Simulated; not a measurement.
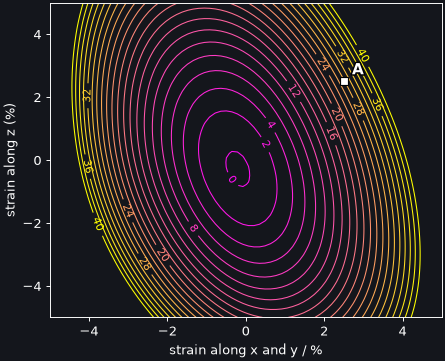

CaMg2N2 (P-3m1, No. 164; 5 atoms in the cell). The cell is strained homogeneously, by one strain along x and y and another along z, with fractional coordinates fixed (x along [1 0 0], z along [0 0 1] of the conventional cell). The first coordinate is: strain along x and y; the second: strain along z. Grid: 5 × 5 points. Points are written as (first, second). Energies are in meV/atom, from the lowest grid point. The reference cell is the one listed in the database, not relaxed at this level. These are results of DFT PBEsol, scalar-relativistic, plane waves, PAW, not measurements. Settings: cutoff 420 eV, k-mesh 9×9×6 in the order of the run's cell vectors, gaussian smearing 0.05 eV, no spin polarisation.

In the figure: contour lines labelled in meV/atom (none above 40), the point A. Between grid points the surface is interpolated.

Which way does the force act at A, and how strong is it?

Answer. A, at (2.5 %, 2.5 %), is not a stationary point. The computed force is 14 meV/atom for each 1 % towards smaller values of strain along x and y and 5.8 meV/atom for each 1 % towards smaller values of strain along z.
